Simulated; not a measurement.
# C₂₄Cl: single-point calculation (part 3 of 4)

C₂₄Cl (slab, 25 atoms in the cell); DFT PBE+D3(BJ), scalar-relativistic, plane waves, PAW, PAW set soft_1, spin-polarised; cutoff 420 eV, 6×4×1 k-mesh, Gaussian smearing of 0.05 eV, collinear spins. The structure derives from an entry of the Crystallography Open Database.

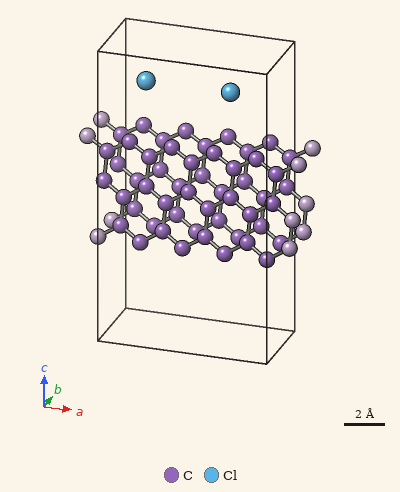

Fig. 1: The structure (ball-and-stick view of the 2 × 1 repeat of the cell, with the vacuum cut short, seen slightly off an axis; neighbours outside the cell are drawn fainter). An atom can appear more than once, as a periodic image.

The program's output, continued
```
SCF iter  42: F=—  HF=-7079.955959 eV  |F-HF|=—  |Δ(HF+E_count)|=   1.29e-4  Δρ=2.47e-4 (↑7.88e-5 ↓2.47e-4)  dr2=9.34e-4  dr2_m=1.11e-4  M=0.000 μB ∫|m|=9.177 μB  β_m=0.85  ethr=3.90e-6  p=-0.427 e·Å  D=-1.03e-1 V/Å  ΔV_dip=2.28 eV  dr2_dipole=2.61e-4  V_vac-E_F(+/−)=7.66/5.37 eV  ⟨swp⟩=1.6  Hψ=2153  notcnv=0  defer=494
SCF iter  43: F=—  HF=-7079.956103 eV  |F-HF|=—  |Δ(HF+E_count)|=   1.45e-4  Δρ=1.90e-4 (↑8.22e-5 ↓1.90e-4)  dr2=7.81e-4  dr2_m=8.48e-5  M=0.000 μB ∫|m|=9.186 μB  β_m=0.93  ethr=9.07e-7  p=-0.429 e·Å  D=-1.03e-1 V/Å  ΔV_dip=2.29 eV  dr2_dipole=4.34e-6  V_vac-E_F(+/−)=7.66/5.37 eV  ⟨swp⟩=2.5  Hψ=3517  notcnv=0  defer=492
SCF iter  44: F=—  HF=-7079.956191 eV  |F-HF|=—  |Δ(HF+E_count)|=   8.74e-5  Δρ=1.45e-4 (↑6.58e-5 ↓1.45e-4)  dr2=4.70e-4  dr2_m=4.32e-5  M=0.000 μB ∫|m|=9.191 μB  β_m=0.96  ethr=7.58e-7  p=-0.429 e·Å  D=-1.03e-1 V/Å  ΔV_dip=2.30 eV  dr2_dipole=5.17e-5  V_vac-E_F(+/−)=7.66/5.36 eV  ⟨swp⟩=2.0  Hψ=2598  notcnv=0  defer=492
SCF iter  45: F=—  HF=-7079.956296 eV  |F-HF|=—  |Δ(HF+E_count)|=   1.05e-4  Δρ=1.86e-4 (↑6.67e-5 ↓1.86e-4)  dr2=1.14e-3  dr2_m=6.99e-5  M=0.000 μB ∫|m|=9.193 μB  β_m=0.34  ethr=4.56e-7  p=-0.430 e·Å  D=-1.04e-1 V/Å  ΔV_dip=2.30 eV  dr2_dipole=4.69e-4  V_vac-E_F(+/−)=7.66/5.36 eV  ⟨swp⟩=2.0  Hψ=2978  notcnv=0  defer=492  recentre
SCF iter  46: F=—  HF=-7079.956273 eV  |F-HF|=—  |Δ(HF+E_count)|=   2.28e-5  Δρ=9.04e-5 (↑5.45e-5 ↓9.04e-5)  dr2=2.12e-4  dr2_m=2.41e-5  M=0.000 μB ∫|m|=9.191 μB  β_m=0.45  ethr=4.56e-7  p=-0.430 e·Å  D=-1.03e-1 V/Å  ΔV_dip=2.30 eV  dr2_dipole=8.27e-5  V_vac-E_F(+/−)=7.66/5.36 eV  ⟨swp⟩=2.2  Hψ=2375  notcnv=0  defer=492
SCF iter  47: F=—  HF=-7079.956416 eV  |F-HF|=—  |Δ(HF+E_count)|=   1.43e-4  Δρ=1.19e-4 (↑6.45e-5 ↓1.19e-4)  dr2=5.06e-4  dr2_m=3.18e-5  M=0.000 μB ∫|m|=9.196 μB  β_m=0.55  ethr=2.06e-7  p=-0.430 e·Å  D=-1.03e-1 V/Å  ΔV_dip=2.30 eV  dr2_dipole=2.01e-4  V_vac-E_F(+/−)=7.66/5.36 eV  ⟨swp⟩=2.8  Hψ=3600  notcnv=0  defer=492  recentre
SCF iter  48: F=—  HF=-7079.956461 eV  |F-HF|=—  |Δ(HF+E_count)|=   4.52e-5  Δρ=6.23e-5 (↑3.80e-5 ↓6.23e-5)  dr2=1.44e-4  dr2_m=9.72e-6  M=0.000 μB ∫|m|=9.188 μB  β_m=0.68  ethr=2.06e-7  p=-0.429 e·Å  D=-1.03e-1 V/Å  ΔV_dip=2.29 eV  dr2_dipole=3.25e-5  V_vac-E_F(+/−)=7.66/5.36 eV  ⟨swp⟩=2.2  Hψ=2739  notcnv=0  defer=492
SCF iter  49: F=—  HF=-7079.956545 eV  |F-HF|=—  |Δ(HF+E_count)|=   8.41e-5  Δρ=5.62e-5 (↑3.27e-5 ↓5.62e-5)  dr2=5.36e-5  dr2_m=8.98e-6  M=0.000 μB ∫|m|=9.197 μB  β_m=0.72  ethr=1.39e-7  p=-0.429 e·Å  D=-1.03e-1 V/Å  ΔV_dip=2.30 eV  dr2_dipole=9.65e-6  V_vac-E_F(+/−)=7.66/5.36 eV  ⟨swp⟩=2.8  Hψ=3666  notcnv=0  defer=492
SCF iter  50: F=—  HF=-7079.956745 eV  |F-HF|=—  |Δ(HF+E_count)|=   2.00e-4  Δρ=6.31e-5 (↑1.75e-5 ↓6.31e-5)  dr2=5.64e-5  dr2_m=9.39e-6  M=0.000 μB ∫|m|=9.200 μB  β_m=0.86  ethr=5.20e-8  p=-0.430 e·Å  D=-1.03e-1 V/Å  ΔV_dip=2.30 eV  dr2_dipole=3.31e-7  V_vac-E_F(+/−)=7.66/5.36 eV  ⟨swp⟩=2.1  Hψ=2764  notcnv=0  defer=492
SCF iter  51: F=—  HF=-7079.956756 eV  |F-HF|=—  |Δ(HF+E_count)|=   1.03e-5  Δρ=3.64e-5 (↑1.52e-5 ↓3.64e-5)  dr2=2.43e-5  dr2_m=3.25e-6  M=0.000 μB ∫|m|=9.203 μB  β_m=0.34  ethr=5.20e-8  p=-0.430 e·Å  D=-1.03e-1 V/Å  ΔV_dip=2.30 eV  dr2_dipole=5.36e-6  V_vac-E_F(+/−)=7.66/5.36 eV  ⟨swp⟩=2.2  Hψ=2815  notcnv=0  defer=492
SCF iter  52: F=—  HF=-7079.956763 eV  |F-HF|=—  |Δ(HF+E_count)|=   7.10e-6  Δρ=3.66e-5 (↑1.67e-5 ↓3.66e-5)  dr2=2.59e-5  dr2_m=2.93e-6  M=0.000 μB ∫|m|=9.207 μB  β_m=0.79  ethr=2.36e-8  p=-0.430 e·Å  D=-1.04e-1 V/Å  ΔV_dip=2.30 eV  dr2_dipole=7.23e-6  V_vac-E_F(+/−)=7.66/5.36 eV  ⟨swp⟩=2.7  Hψ=3066  notcnv=0  defer=492
SCF iter  53: F=—  HF=-7079.956771 eV  |F-HF|=—  |Δ(HF+E_count)|=   8.07e-6  Δρ=6.88e-5 (↑1.70e-5 ↓6.88e-5)  dr2=1.43e-4  dr2_m=7.79e-6  M=0.000 μB ∫|m|=9.210 μB  β_m=0.89  ethr=2.36e-8  p=-0.431 e·Å  D=-1.04e-1 V/Å  ΔV_dip=2.30 eV  dr2_dipole=4.69e-5  V_vac-E_F(+/−)=7.66/5.35 eV  ⟨swp⟩=2.8  Hψ=3148  notcnv=0  defer=492  recentre
SCF iter  54: F=—  HF=-7079.956771 eV  |F-HF|=—  |Δ(HF+E_count)|=   3.91e-7  Δρ=8.82e-5 (↑1.87e-5 ↓8.82e-5)  dr2=2.81e-4  dr2_m=1.17e-5  M=0.000 μB ∫|m|=9.209 μB  β_m=0.43  ethr=2.36e-8  p=-0.431 e·Å  D=-1.04e-1 V/Å  ΔV_dip=2.30 eV  dr2_dipole=9.40e-5  V_vac-E_F(+/−)=7.66/5.35 eV  ⟨swp⟩=2.5  Hψ=3437  notcnv=0  defer=493
SCF iter  55: F=—  HF=-7079.956766 eV  |F-HF|=—  |Δ(HF+E_count)|=   5.53e-6  Δρ=7.89e-5 (↑2.85e-5 ↓7.89e-5)  dr2=2.41e-4  dr2_m=8.14e-6  M=0.000 μB ∫|m|=9.214 μB  β_m=0.54  ethr=2.36e-8  p=-0.432 e·Å  D=-1.04e-1 V/Å  ΔV_dip=2.31 eV  dr2_dipole=7.54e-5  V_vac-E_F(+/−)=7.66/5.35 eV  ⟨swp⟩=2.1  Hψ=2967  notcnv=0  defer=493
SCF iter  56: F=—  HF=-7079.956748 eV  |F-HF|=—  |Δ(HF+E_count)|=   1.74e-5  Δρ=6.65e-5 (↑4.16e-5 ↓6.65e-5)  dr2=1.77e-4  dr2_m=6.54e-6  M=0.000 μB ∫|m|=9.220 μB  β_m=0.99  ethr=2.36e-8  p=-0.433 e·Å  D=-1.04e-1 V/Å  ΔV_dip=2.31 eV  dr2_dipole=4.13e-5  V_vac-E_F(+/−)=7.66/5.35 eV  ⟨swp⟩=2.8  Hψ=3240  notcnv=0  defer=493
SCF iter  57: F=—  HF=-7079.956775 eV  |F-HF|=—  |Δ(HF+E_count)|=   2.72e-5  Δρ=1.02e-4 (↑1.56e-5 ↓1.02e-4)  dr2=3.05e-4  dr2_m=2.06e-5  M=0.000 μB ∫|m|=9.213 μB  β_m=0.99  ethr=2.36e-8  p=-0.432 e·Å  D=-1.04e-1 V/Å  ΔV_dip=2.31 eV  dr2_dipole=1.28e-4  V_vac-E_F(+/−)=7.66/5.35 eV  ⟨swp⟩=2.8  Hψ=3182  notcnv=0  defer=493
SCF iter  58: F=—  HF=-7079.956782 eV  |F-HF|=—  |Δ(HF+E_count)|=   6.55e-6  Δρ=1.19e-4 (↑1.19e-5 ↓1.19e-4)  dr2=5.13e-4  dr2_m=2.53e-5  M=0.000 μB ∫|m|=9.210 μB  β_m=1.00  ethr=2.36e-8  p=-0.431 e·Å  D=-1.04e-1 V/Å  ΔV_dip=2.31 eV  dr2_dipole=2.17e-4  V_vac-E_F(+/−)=7.66/5.35 eV  ⟨swp⟩=2.0  Hψ=2982  notcnv=0  defer=493
SCF iter  59: F=—  HF=-7079.956770 eV  |F-HF|=—  |Δ(HF+E_count)|=   1.17e-5  Δρ=2.83e-5 (↑1.27e-5 ↓2.83e-5)  dr2=1.05e-5  dr2_m=1.90e-6  M=0.000 μB ∫|m|=9.206 μB  β_m=0.95  ethr=2.36e-8  p=-0.430 e·Å  D=-1.03e-1 V/Å  ΔV_dip=2.30 eV  dr2_dipole=2.22e-7  V_vac-E_F(+/−)=7.66/5.36 eV  ⟨swp⟩=2.6  Hψ=3184  notcnv=0  defer=493
SCF iter  60: F=—  HF=-7079.956777 eV  |F-HF|=—  |Δ(HF+E_count)|=   6.93e-6  Δρ=2.80e-5 (↑1.16e-5 ↓2.80e-5)  dr2=1.84e-5  dr2_m=1.62e-6  M=0.000 μB ∫|m|=9.209 μB  β_m=0.79  ethr=1.02e-8  p=-0.431 e·Å  D=-1.04e-1 V/Å  ΔV_dip=2.30 eV  dr2_dipole=9.91e-7  V_vac-E_F(+/−)=7.66/5.36 eV  ⟨swp⟩=2.8  Hψ=3184  notcnv=0  defer=493
SCF iter  61: F=—  HF=-7079.956779 eV  |F-HF|=—  |Δ(HF+E_count)|=   1.76e-6  Δρ=3.50e-5 (↑3.54e-6 ↓3.50e-5)  dr2=3.53e-5  dr2_m=2.21e-6  M=0.000 μB ∫|m|=9.212 μB  β_m=0.90  ethr=1.02e-8  p=-0.431 e·Å  D=-1.04e-1 V/Å  ΔV_dip=2.30 eV  dr2_dipole=1.16e-5  V_vac-E_F(+/−)=7.66/5.35 eV  ⟨swp⟩=2.4  Hψ=3041  notcnv=0  defer=493  recentre
SCF iter  62: F=—  HF=-7079.956779 eV  |F-HF|=—  |Δ(HF+E_count)|=   1.36e-7  Δρ=4.44e-6 (↑2.82e-6 ↓4.44e-6)  dr2=3.58e-7  dr2_m=4.24e-8  M=0.000 μB ∫|m|=9.213 μB  β_m=0.76  ethr=1.02e-8  p=-0.431 e·Å  D=-1.04e-1 V/Å  ΔV_dip=2.30 eV  dr2_dipole=2.03e-8  V_vac-E_F(+/−)=7.66/5.35 eV  ⟨swp⟩=2.5  Hψ=3235  notcnv=0  defer=493
SCF iter  63: F=—  HF=-7079.956779 eV  |F-HF|=—  |Δ(HF+E_count)|=   7.80e-8  Δρ=3.11e-6 (↑1.27e-6 ↓3.11e-6)  dr2=1.83e-7  dr2_m=2.49e-8  M=0.000 μB ∫|m|=9.213 μB  β_m=0.80  ethr=3.48e-10  p=-0.431 e·Å  D=-1.04e-1 V/Å  ΔV_dip=2.30 eV  dr2_dipole=7.03e-8  V_vac-E_F(+/−)=7.66/5.35 eV  ⟨swp⟩=2.1  Hψ=2987  notcnv=0  defer=493
SCF iter  64: F=-7079.956779 eV  HF=-7079.956779 eV  |F-HF|=1.92e-8  |Δ(HF+E_count)|=   3.41e-8  Δρ=1.92e-6 (↑8.01e-7 ↓1.92e-6)  dr2=3.40e-8  dr2_m=1.02e-8  M=0.000 μB ∫|m|=9.213 μB  ethr=9.71e-11  p=-0.431 e·Å  D=-1.04e-1 V/Å  ΔV_dip=2.30 eV  dr2_dipole=3.41e-11  V_vac-E_F(+/−)=7.66/5.35 eV  ⟨swp⟩=32.6  Hψ=24986  notcnv=0
SCF 1 converged in 64 iterations: F = -7079.956779 eV  dr2 = 3.40e-8
  greatest PAW one-centre occupation: 0.914 electrons in one spin orbital (limit 2), on the Cl atom at site 24 (counted from 0), in its partial waves of l = 0
```

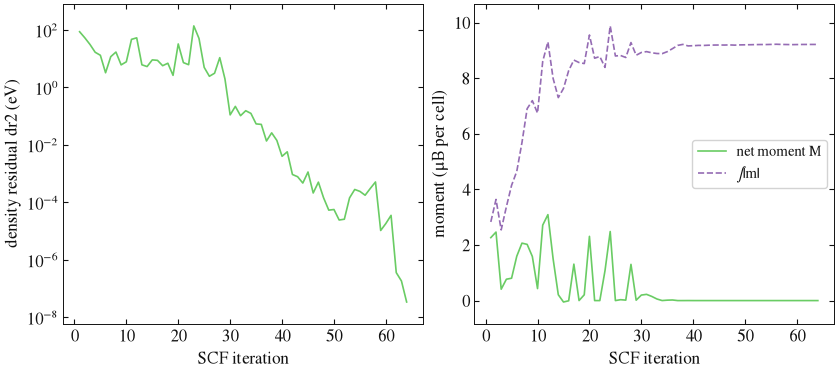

Fig. 2: Convergence of the self-consistent field: density residual dr2 and magnetic moment against the SCF iteration. The residual falls unevenly and jumps up by a factor of two or more 8 times on the way down. The net moment goes from 2.3 to 0.0 μB per cell, with excursions between −0.1 and 3.1 on the way.

```
WARN: The output density's exchange-correlation potential varies sharply where the density is thin. Do not read a vacuum level from v_tot or v_xc, or from such a field of the output density. On a cell that repeats whose density bears no net charge and no dipole along the vacuum's axis use v_es (v_loc + v_h of the components); under efield.dipole_correction with no amplitude use v_es + v_field, which holds any external_charges[].barrier, or the levels of the report's work_function block, which leave it out; under a non-zero efield.amplitude the vacuum is tilted and has no level; on a cell that repeats and bears such a dipole with no correction it is tilted too, and efield.dipole_correction with no amplitude gives each side of its ramp a level where efield: is served; in a cell that repeats whose density bears a net charge (total_charge, or a fill off its count) it is curved and has none; of a slab under crystal.periodic whose density bears no net charge use v_es, which has a level on each side, short of where the two are joined; of another it falls or rises all the way out and has none; of a slab beside external_charges read slab_vacuum_level instead, which it has where they leave it neutral. The grid or the basis barely resolves most such structure, and the values can differ between equally converged runs; as a rule a tighter scf.convergence.dr2_threshold does not remove it. Where the density itself ripples (under the LDA too) a higher basis.ecutwfc lessens it. The files hold the spikes' plane waves up to the density's cutoff. Files: v_tot_of_output_density and the like, and their columns of v_z.tsv (output.write_potential); v_xc_of_output_density and the like, and their columns of v_comp_z.tsv (output.write_potential_components). Measured: with its Gaussian average of σ = 0.25 Å subtracted twice, the exchange-correlation potential is over 0.1 eV at 3627 of the grid points where the equally averaged density (valence and model cores) is under 1e-3 e/Å³, and 1.26 eV at the most among them, at an averaged density of 9.5e-4 e/Å³. The input density's (outcome.potential() and, of a run that writes arrays, v_tot and v_xc) is over 0.1 eV, so measured, at 3031 points of its own thin density, 1.26 eV at the most. See output.write_potential in the manual, Limitations
SCF converged after 64 iterations
Magnetization: 0.0001 μB (51.5001 up, 51.4999 down)
Absolute magnetization: 9.2323 μB (∫|ρ↑−ρ↓|, with the PAW one-centre terms)
Spin contamination: 4.2431 ħ² per cell (⟨S²⟩ above its minimum at these occupations)
Per-site moments (μB) at R_I (Å): [(0.4237795096197943, 0.5870470483132835), (-0.3526279137165013, 0.5870470483132835), (0.4244993269351455, 0.5870470483132837), (0.19725003502189375, 0.5870470483132837), (-0.01345181501139338, 0.5870470478632424), (0.0019357429405613155, 0.5870470478047728), (-0.011157880834622949, 0.5870470478632424), (0.004710805170574312, 0.5870470478047728), (0.060503189336970103, 0.5834366130247636), (-0.016004507747951747, 0.5834366131427697), (0.06158641065463152, 0.5834366130247637), (0.004592449799891633, 0.5834366131427697), (-0.06916567515087367, 0.5834366130247637), (-0.0011045352375273862, 0.5834366131427697), (-0.07054426806815686, 0.5834366130247636), (-0.02222480105818828, 0.5834366131427697), (0.02564454999800313, 0.5690668330822445), (0.01125559374784236, 0.5690668330822445), (0.024046720398978996, 0.5690668330822445), (0.008481674611156693, 0.5690668330822445), (-0.35387265711800914, 0.5690668330822445), (0.23737759787892593, 0.5690668330822445), (-0.3947844752571047, 0.5690668330822445), (-0.3430099488516294, 0.5690668330822445), (0.4758743372386761, 1.3249589542899274)]
Free energy (F): -7079.956779 eV
Harris-Foulkes:  -7079.956779 eV  (|F-HF|=1.92e-8)
Internal energy: -7079.942030 eV  (E = F + TS)
E sigma→0 (E₀):  -7079.949405 eV
Entropy (-TS):   -0.014749 eV (-0.590 meV/atom)
Fermi energy:    -2.497408 eV
Dipole field:    D = -0.103603 V/Å  (p = -0.430743 e·Å, saw-weighted, corrected)
Work function:   Φ+ = 7.6569 eV   Φ− = 5.3540 eV
Levels:          The Fermi level and band energies are counted from a zero that moves with the ramp; work functions are not
--- Per-component energies (eV) ---
  E_band       = -1103.796184
  E_kinetic    = 2234.250253
  E_local      = -50780.089789  (includes V_loc(G=0)·N_el)
  E_nonlocal   = 600.616787
  E_hartree    = 24261.349570
  E_xc         = -1217.548574
  E_vxc        = -1480.995138  (∫ρ·V_xc dr)
  E_paw        = -3058.430073  (= ΣΔE_a)
  E_vpaw       = -187.990916  (= ΣTr[D̂ρ^β])
  E_aug_tail   = 0.000498  (compensation charges beyond the density's cutoff)
  E_efield     = 0.022313  (sawtooth field / dipole correction)
  E_vefield    = -12.301736  (∫n·V_field dr)
  E_ewald      = 20882.809764
  E_disp       = -2.922779  (pairwise vdW)
  E_smearing   = -0.014749  (= −TS)
  E_closure    = -0.000000  (closes the sum)
  Σ components = -7079.956779   (vs F -7079.956779, Δ=0.00e0)
--- Forces (eV/Å), atoms counted from 1 ---
  atom   1  C     -0.00783515     0.52181135     2.45843250
  atom   2  C      0.00976146     0.50581866     2.57651604
  atom   3  C      0.00652749     0.52290257     2.46211821
  atom   4  C      0.02388724     0.42937098     1.45641314
  atom   5  C      0.00063551    -0.74524195    -3.53120757
  atom   6  C     -0.33875187    -0.76163366    -3.12604228
  atom   7  C      0.00133147    -0.72855069    -3.52682686
  atom   8  C      0.31824916    -0.77312897    -3.21371789
  atom   9  C     -0.01100391     0.24086705     1.10652841
  atom  10  C      0.13295197     0.26843894     1.10415683
  atom  11  C      0.00085103     0.25648357     1.13799574
  atom  12  C     -0.21407198     0.27412529     1.16279977
  atom  13  C     -0.03215510     0.09854602     0.50158476
  atom  14  C      0.01402851     0.13914215     0.56501439
  atom  15  C      0.05264787     0.08428305     0.46106943
  atom  16  C      0.06523972     0.09867716     0.46555792
  atom  17  C      0.01674307    -0.06615868    -0.24590895
  atom  18  C     -0.13463529    -0.06887650    -0.23099577
  atom  19  C     -0.03155013    -0.05373210    -0.16849300
  atom  20  C      0.18707838    -0.10256077    -0.32914318
  atom  21  C      0.16325859     0.02998805     0.23831105
  atom  22  C     -0.02431388    -0.01463586    -0.18996255
  atom  23  C     -0.07576354    -0.02701659    -0.06168282
  atom  24  C     -0.03934550    -0.02660681    -0.11130662
  atom  25  Cl    -0.08377102    -0.10232206    -0.96122776
  max |Σ_I F_I| component: 1.70e-5 eV/Å
--- Band table (eV; the first three rows and the last of 28) ---
  k-point 0 ↑: bands = ["-21.6394", "-21.3605", "-19.9878", "-19.7524", "-17.6575", "-17.4991", "-17.4017", "-17.3882", "-17.2729", "-17.1847", "-15.7415", "-15.6932", "-15.5846", "-15.4346", "-15.2849", "-13.8562", "-13.7900", "-13.7739", "-13.6885", "-13.2075", "-13.1070", "-10.3443", "-10.1548", "-10.1162", "-9.7936", "-9.6886", "-9.1310", "-9.0728", "-8.7904", "-8.6748", "-8.6013", "-8.4652", "-7.7146", "-7.6470", "-7.0470", "-6.3887", "-6.3341", "-6.2830", "-5.3443", "-5.2377", "-5.1275", "-5.1180", "-4.7542", "-4.7001", "-4.4745", "-4.2551", "-4.0139", "-3.8249", "-2.9741", "-2.9098", "-2.8680", "-2.3578", "-2.1322", "-2.1245", "-1.8179", "-1.5813", "-1.5600", "-1.1372", "-0.4768", "-0.4679", "-0.0599", "0.0100", "0.5956", "1.3693", "2.5301", "2.6891", "3.7063", "3.9166", "4.2059", "4.3377", "4.9553", "5.0857", "5.2851", "5.4167", "5.6236", "5.6534", "6.0746"]
```

Cost: a run of the PBE+D3(BJ) single point behind this (25 atoms in its input) took 2.7 min on 4 threads of Arm Neoverse V2, with a peak memory of 2.1 GiB. Command: `dft run input.yaml --threads 4 --pin off --max-ram 12288MiB --backend cpu --events-out ev --progress --plain --runs-dir out`. The host was shared with other jobs. The program was a development build.
